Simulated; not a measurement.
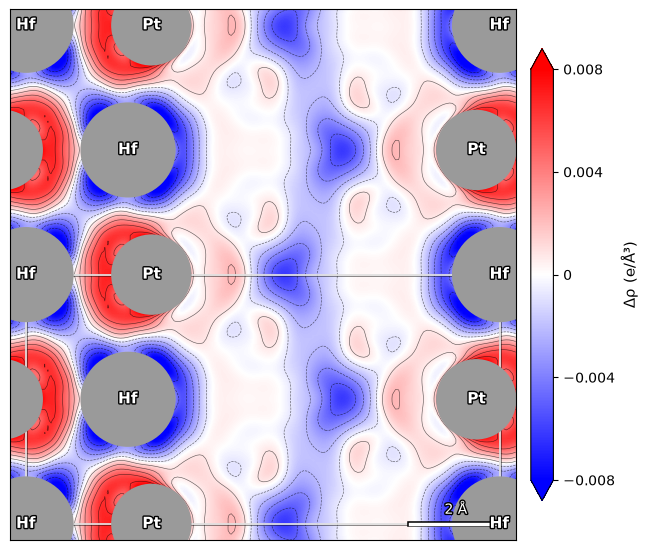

HfPt: difference of two self-consistent densities at the same geometry, ρ(r2SCAN) − ρ(PBE), on the (101) plane of the conventional cell. Grey discs cover the cores, where the PAW densities can't be compared. Cores are masked to 1.0 Å (Hf) and 0.9 Å (Pt).

Space group Cmcm. Spin-orbit coupling, left out here, splits and shifts the levels of such heavy elements, by tenths of an eV up to several eV. The cell comes from a database of computed structures, not from a measurement.

Both runs: unnamed code, scalar-relativistic, plane waves and PAW, same cutoff, k-points and PAW files (made with PBE).

Question: How does the change of level move the electrons?

Answer: Against PBE, and outside the masked cores, the largest gain, 0.008 e/Å³, lies 1.2 Å from a platinum nucleus, and the largest loss lies at the edge of the masked core of Hf.
- Bader charges are Hf +1.73 and Pt −1.73 e with PBE and Hf +1.85 and Pt −1.85 e with r2SCAN. Among metals such charges hang on how the charge between the atoms is shared out.
- At this volume the pressure is 5 GPa with PBE and 1 GPa with r2SCAN.

Timing: of two timed runs behind this (inputs of 4 atoms), the shorter needed 2.2 min of wall time and the longer 3 min, on one thread of Arm Neoverse N1. Launch command: `dft run input.yaml --threads 1 --pin off --max-ram 2560MiB --backend cpu --events-out ev --progress --plain --runs-dir out`. The hosts were shared, and the program was a development build.
